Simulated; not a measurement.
System: CaC₂, space group R-3m (No. 166).

The given structure:
```yaml
crystal:
  lattice:
    - [1.94440, 1.12260, 3.95387]
    - [-1.94440, 1.12260, 3.95387]
    - [0.00000, -2.24520, 3.95387]
  atoms:
    - { symbol: Ca, position: [0.00000, 0.00000, 0.00000] }
    - { symbol: C, position: [0.55292, 0.55292, 0.55292] }
    - { symbol: C, position: [0.44709, 0.44709, 0.44709] }
```

Calculation: deformation of a crystal at fixed volume, lengths along the axis scaled against those across it, fractional coordinates fixed, by plane-wave density functional theory with PAW datasets, free energies less that of the undisturbed cell, pressure positive in compression; scalar-relativistic. Level: LDA, no spin polarisation.

wave cutoff 420 eV; k mesh 9×9×9; occupations Gaussian; smearing width 0.05 eV; k shift (0, 0, 0) (mesh steps); start as given; path axial; axis direction (0, 0, 1) (Cartesian unit vector).

Predict the energy change, pressure and gap on the k mesh against relative axial ratio. The relative axial ratio takes the values 0.80, 0.85, 0.92, 0.96, 1.00, 1.05, 1.10, 1.20, 1.30.

The energy change is 642 meV/atom at relative axial ratio 0.80 and 689 meV/atom at 1.30; the lowest computed point is at relative axial ratio 1.00 (0 meV/atom). The pressure falls from 18.1 GPa at relative axial ratio 0.80 to −18.2 GPa at 1.30, and changes sign near 0.94. The gap on the k mesh stays open and runs from 2.514 eV at relative axial ratio 0.80 to 0.576 eV at 1.30, with its largest value, 2.748 eV, at 0.92.

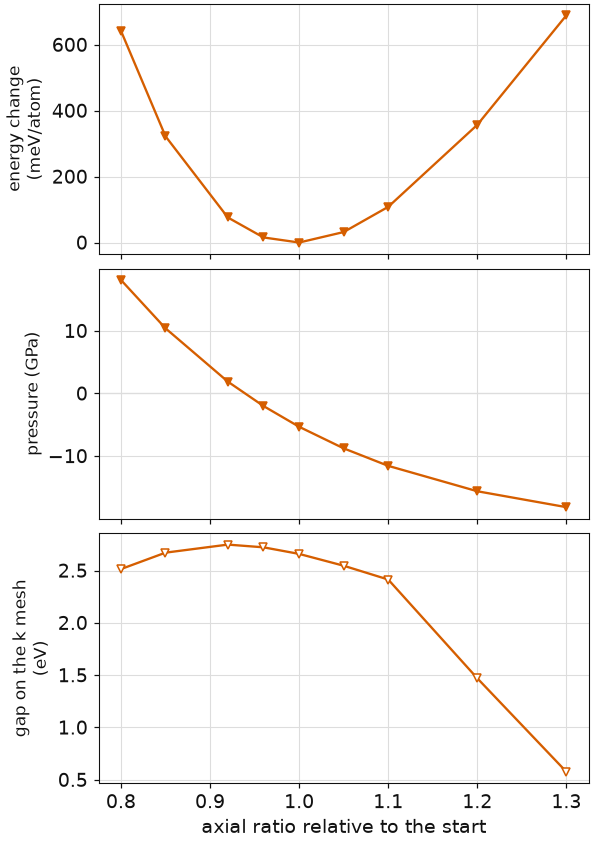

Keep in mind: odd k mesh can miss points on the zone edge; reference crystal is not relaxed; the atomic fractions, and in a volume scan the shape, are frozen while scaling, which makes layered, chain and framework solids too stiff.

Cost: 9 of the runs behind this (LDA single point; inputs of 3 atoms) took 0.89 to 1.3 s of wall time each (median 0.95 s), on one thread (processor not recorded). The program was a development build.
